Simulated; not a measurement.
```
CELL_PARAMETERS angstrom
9.34907 0.00000 0.00000
0.00000 2.91696 0.00000
0.00000 0.00000 4.72400
ATOMIC_POSITIONS crystal
Al 0.16110 0.25000 0.94419
Al 0.83890 0.75000 0.05581
Al 0.33890 0.75000 0.44419
Al 0.66110 0.25000 0.55581
O 0.77606 0.25000 0.24922
O 0.22394 0.75000 0.75078
O 0.72394 0.75000 0.74922
O 0.27606 0.25000 0.25078
O 0.96569 0.25000 0.84393
O 0.03431 0.75000 0.15607
O 0.53431 0.75000 0.34393
O 0.46569 0.25000 0.65607
```

Space group Pnma; changed on purpose from its base cell (strain along c alone, the other axes held, atoms relaxed: -2.0 %); spin-polarised.

Level of theory: DFT PBE, scalar-relativistic, plane waves, PAW.

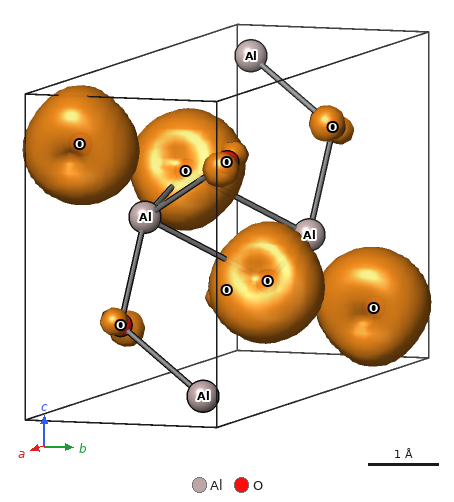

AlO₂. Isosurface of the spin density (up minus down) at +0.1 e/Å³ (orange), seen slightly off an axis. Sticks mark near contacts.

In a PAW calculation such maps are meaningful between the atoms, not at the nuclei.

### Which atoms carry the moments, and with what signs?

The largest spin moments sit on O: +0.8 μB (×4) in one cell of 12 atoms, with smaller moments on other sites: O (up to +0.06 μB): parallel main moments (a ferromagnetic arrangement) in this solution. The cell of the calculation (12 atoms) carries 4.0 μB of net spin moment.

Run time: the PBE relaxation behind this (12 atoms in its input) took 2.1 min on 2 threads of Intel Xeon 6975P-C (Granite Rapids), with a peak memory of 1 GiB. Launch command: `dft run input.yaml --threads 2 --pin off --max-ram 5120MiB --backend cpu --events-out ev --progress --plain --runs-dir out`. The host was shared, so the time is rough. The program was a development build.
